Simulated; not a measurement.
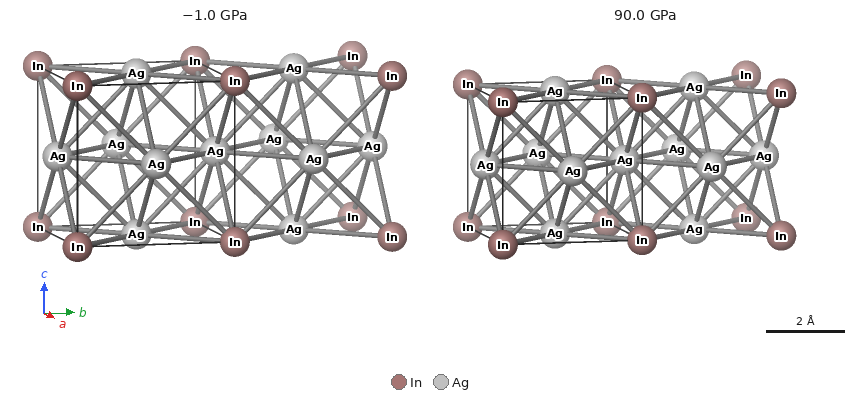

A crystal of InAg$_{3}$ (set up in Pm-3m), relaxed (cell and atoms) at several target pressures. The picture shows the first and the last member. A ball-and-stick model of the cell of the calculation, repeated 1 × 2 × 1 with one cell outlined, seen slightly off an axis.

Computed with an electronic-structure code: DFT r2SCAN, scalar-relativistic, plane waves, PAW. (plane-wave cutoff 500 eV; k-point mesh 10 × 10 × 10 at −1.0 to 25.0, 12 × 12 × 12 at 50.0 and 90.0 GPa; occupations gaussian; smearing width 0.1 eV; no spin polarisation; cell and atoms relaxed; force threshold 0.008 eV/Å)

```csv
pressure (GPa),volume (Å³/atom),a (Å)
−1.0,18.550,4.202
0.0,18.338,4.186
1.0,18.142,4.171
4.0,17.631,4.132
12.0,?,?
25.0,15.517,3.959
50.0,14.156,3.840
90.0,12.846,3.718
```

Fill in the missing row.

Murnaghan's form V = V₀(1 + B′P/B₀)^(−1/B′), with V₀ = 18.338 Å³ from the row at zero pressure, fits the other rows with B₀ = 97.5 GPa and B′ = 4.74 (largest miss 0.032 Å³). At 12.0 GPa it gives 18.338 × (1 + 4.74 × 12.0/97.5)^(−1/4.74) = 16.644 Å³ per atom. The calculation gives 16.625 Å³/atom (a = 4.051 Å). The estimate is 0.019 Å³/atom too high. From the first member to the last: Ag–In 2.971 → 2.629 Å, Ag–Ag 2.971 → 2.629 Å.

The whole series:

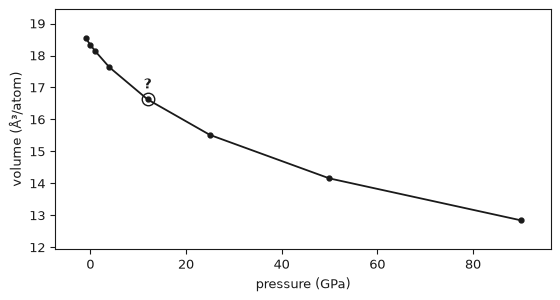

Whether another phase lies lower wasn't checked.

Cost: 8 of the runs behind this (inputs of 4 atoms) took 1.9 to 4 min of wall time each (median 2.3 min), on one thread of Arm Neoverse N1 or Arm Neoverse V1. For example: r2SCAN cell relaxation, 1.9 min. Launch command: `dft run input.yaml --threads 1 --pin off --max-ram 2560MiB --backend cpu --events-out ev --progress --plain --runs-dir out`. The hosts were shared with other jobs. The program was a development build.
